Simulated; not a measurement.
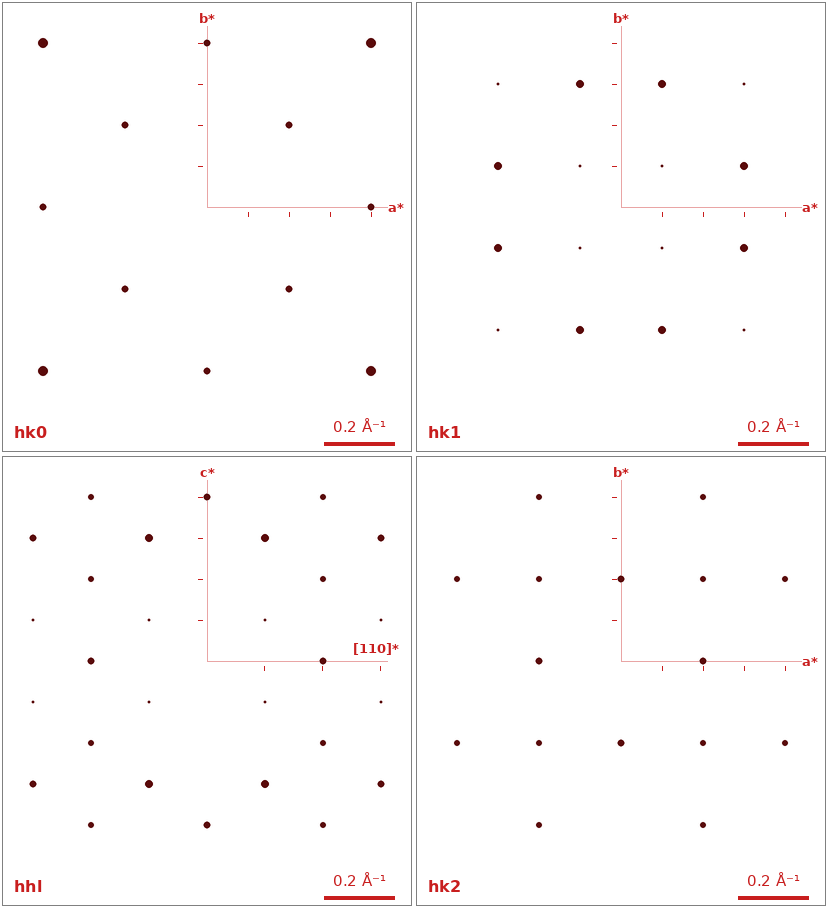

Four undistorted layers of reciprocal space, calculated for a single crystal (X-rays, kinematic |F|², B = 0.5 Å²). Tick marks count the reciprocal lattice steps of the conventional cell along each axis.

The compound is Fe2GeO4. Structure: the end point of a relaxation (final pressure about 5 GPa) with DFT, PAW plane waves, pbe+U.

**Read the reciprocal cell and give the direct cell.**

a* = 0.118, b* = 0.118, c* = 0.118 Å⁻¹; the cell is cubic with a = 8.50 Å.

**Which reflection conditions do the layers show?**

Reflections are present only under these conditions. hkl: h + k = 2n, h + l = 2n; hk0: h = 2n, h + k = 4n; hhl: h + l = 2n; h00: h = 4n. The lattice is face-centred (F). A few very weak reflections are below the display threshold.

**Which space groups fit?**

The intensities have Laue symmetry m-3m (the hk0 layer shows 4mm, hk1 shows 4mm). With these conditions only Fd-3m (No. 227) fits.

The run behind this (14 atoms in its input) took 2 min (wall time) on 2 threads of Arm Neoverse V1, with a peak memory of 1.1 GiB. The host was shared, and the program was a development build.
